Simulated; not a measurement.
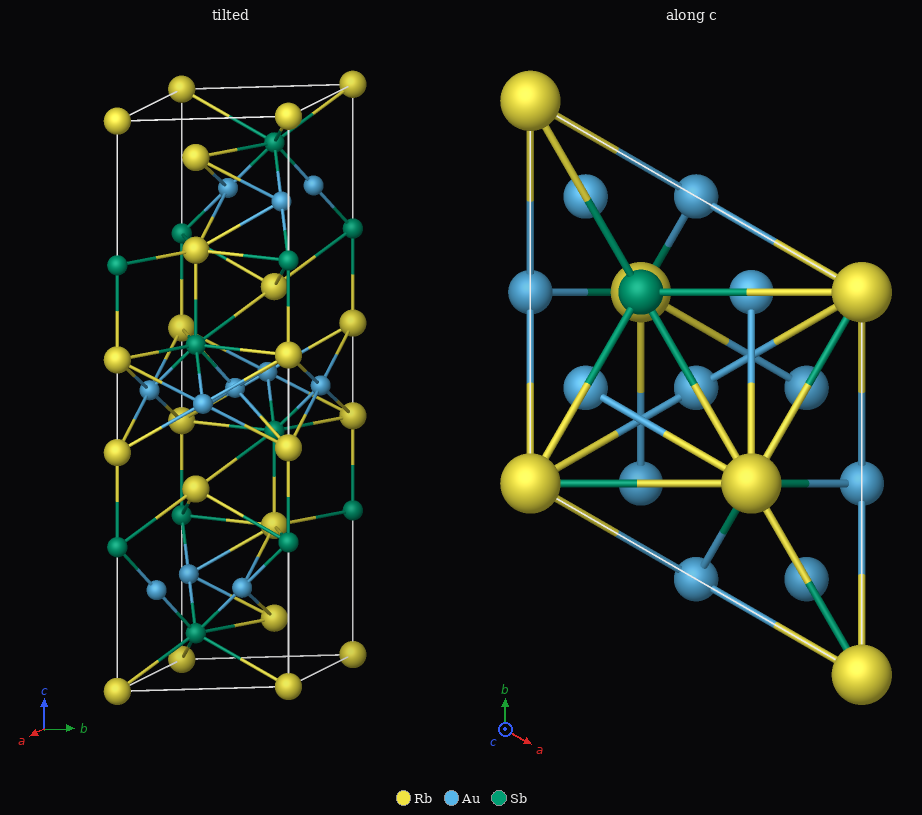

Drawn in the ball-and-stick manner and seen slightly off an axis and along the c axis. The conventional unit cell is drawn as a box. Cell: a = 6.49 Å, b = 6.49 Å, c = 21.86 Å, α = 90.00°, β = 90.00°, γ = 120.00°.

The model is a structure as deposited in the Crystallography Open Database, scaled to 102.4 % of the listed volume; its atoms and cell weren't optimised. It was run through an electronic-structure code as a DFT input.

Q: Notes on the structure:

A: The solid is Rb3Sb2Au3. Space group: R-3m (No. 166). Lattice: rhombohedral (trigonal R). It has 24 atoms to the cell (9 Rb, 6 Sb, 9 Au).

Setup: unnamed code, DFT, PAW plane waves, r2SCAN; E_cut = 500 eV, k-points about 0.25 Å⁻¹ apart, Fermi-Dirac smearing of 0.026 eV, no spin polarisation.

Q: What is the electronic character?

A: A semiconductor at this level, with a gap of 1.41 eV on the k-mesh.

Q: How charged are the atoms, by the Bader scheme?

A: Rb +0.76 to +0.80 e; Sb -0.36 e; Au -0.53 e.

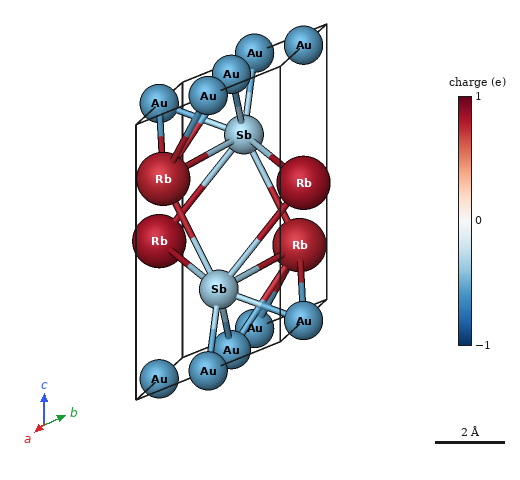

The atoms coloured by those charges. The run's cell of 8 atoms is drawn, so axes and origin can differ from the first picture.

Q: Does this geometry sit at a stationary point of the energy?

A: No. The largest force is 0.15 eV/Å, on Sb. The pressure is 0.4 GPa, so the cell would expand.

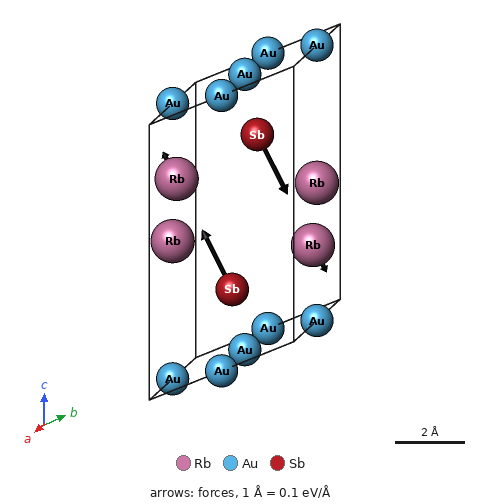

The forces as arrows. The run's cell of 8 atoms is drawn, so axes and origin can differ from the first picture.

The run behind this (8 atoms in its input) took 1.9 min (wall time) on one thread (processor not recorded). The program was a development build.
